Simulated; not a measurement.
MgH2Se2O8

Input file:

```
crystal:
  lattice:
    - [5.212203, 0.0, 0.0]
    - [0.0, 8.690619, 0.0]
    - [-4.086661, 0.0, 7.535996]
  atoms:
    - { symbol: Mg, position: [0.0, 0.0, 0.0] }
    - { symbol: Mg, position: [0.0, 0.5, 0.5] }
    - { symbol: H, position: [0.558224, 0.986818, 0.347392] }
    - { symbol: H, position: [0.441776, 0.486818, 0.152608] }
    - { symbol: H, position: [0.441776, 0.013182, 0.652608] }
    - { symbol: H, position: [0.558224, 0.513182, 0.847392] }
    - { symbol: Se, position: [0.33561, 0.818243, 0.784971] }
    - { symbol: Se, position: [0.66439, 0.318243, 0.715029] }
    - { symbol: Se, position: [0.33561, 0.681757, 0.284971] }
    - { symbol: Se, position: [0.66439, 0.181757, 0.215029] }
    - { symbol: O, position: [0.687071, 0.081404, 0.398093] }
    - { symbol: O, position: [0.312929, 0.581404, 0.101907] }
    - { symbol: O, position: [0.341917, 0.351109, 0.541854] }
    - { symbol: O, position: [0.658083, 0.851109, 0.958146] }
    - { symbol: O, position: [0.658083, 0.648891, 0.458146] }
    - { symbol: O, position: [0.341917, 0.148891, 0.041854] }
    - { symbol: O, position: [0.941729, 0.368239, 0.684899] }
    - { symbol: O, position: [0.058271, 0.868239, 0.815101] }
    - { symbol: O, position: [0.058271, 0.631761, 0.315101] }
    - { symbol: O, position: [0.941729, 0.131761, 0.184899] }
    - { symbol: O, position: [0.694778, 0.135198, 0.779708] }
    - { symbol: O, position: [0.305222, 0.635198, 0.720292] }
    - { symbol: O, position: [0.305222, 0.864802, 0.220292] }
    - { symbol: O, position: [0.694778, 0.364802, 0.279708] }
    - { symbol: O, position: [0.687071, 0.418596, 0.898093] }
    - { symbol: O, position: [0.312929, 0.918596, 0.601907] }
kpoints:
  mp_grid: { grid: [5, 3, 3] }
scf:
  occupations: { method: fermi_dirac, width: 0.02 }
hamiltonian:
  xc: pbe
  pseudopotentials: { kind: paw }
output:
  forces: true
  stress: true
  populations: true
  efg:
    quadrupole_moments_barn: { Mg: 0.1994, H: 0.00285783, O: -0.02558 }
    contact_densities: true
  write_density: true
  write_potential: true
  elf: true
  volumetric_format: npy
relax:
  f_tol: 0.02
  max_steps: 60
```

Run with:

```sh
dft run input.yaml --threads 1 --pin off --max-ram 3072MiB --backend cpu --events-out ev --progress --plain --runs-dir out
```

Below, planes, directions and counts refer to the conventional cell (a = 5.21 Å, b = 8.69 Å, c = 8.57 Å, α = 90.00°, β = 118.47°, γ = 90.00°).

The fields are those of the relaxed geometry.

Space group P2₁/c; a cell that goes back to a database of computed crystals (as listed there, or changed since), not necessarily the ambient phase.

Level of theory: DFT, PBE, plane-wave PAW, default files, scalar-relativistic.

In a PAW calculation such maps are meaningful between the atoms, not at the nuclei.

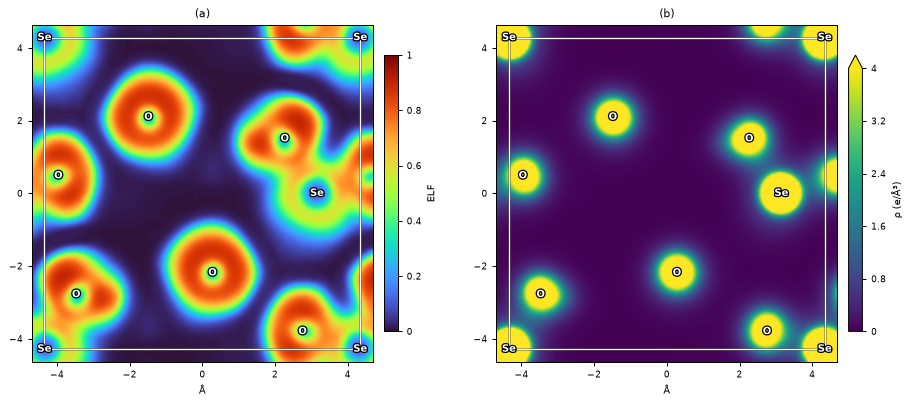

Figure 1. (a) electron localisation function; (b) valence electron density on the (100) plane of the conventional cell.

> Read the bonding off the picture.

- The plane passes through Se and O nuclei.
- Atoms just off the plane (H, 0.5 Å away) can leave unmarked features too.
- Se–O (1.66 Å): the density is about 1.6 e/Å³ at the midpoint; the ELF peaks at about 0.75 between the atoms.
- Se–O (1.74 Å): the density is about 1.3 e/Å³ at the midpoint; the ELF peaks at about 0.75 between the atoms: a polar covalent bond.
- Between the atoms the lowest density in this plane is 0.005 e/Å³.
- The ELF also peaks beside O, away from the bonds: lone-pair regions.

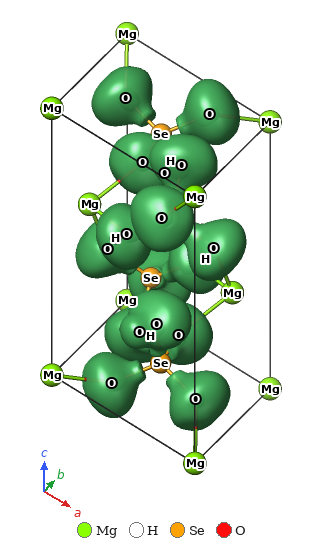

Figure 2. Isosurface of the electron localisation function at 0.65 (green), seen slightly off an axis. Core shells and regions of very low density are left out. Sticks mark near contacts.

> What do the ELF domains correspond to?

At this value the surface marks out twelve regions on O in which the atom's valence shell and bonds are merged and four joined regions spread over several atoms (H, O), in which their bonds and any lone pairs are merged, counted in one cell of 26 atoms. Any copies at cell faces, edges or corners count once. Profiles from the grid: O–H (1.01 Å): the ELF climbs to about 0.95 towards the hydrogen, as it does in any bond to H (an ordinary covalent bond to hydrogen). Se–O (1.64 Å): the ELF peaks at about 0.75 between the atoms.

> Does the calculation give a band gap?

It is gapped, with a Kohn–Sham gap of 3.4 eV at the computed k-points, an upper bound to the gap of this method.

Time and hardware: the run behind this (26 atoms in its input) took 2.5 min of wall time on one thread of Arm Neoverse V2, with a peak memory of 0.93 GiB. The host was shared, so the time is rough. The program was a development build.
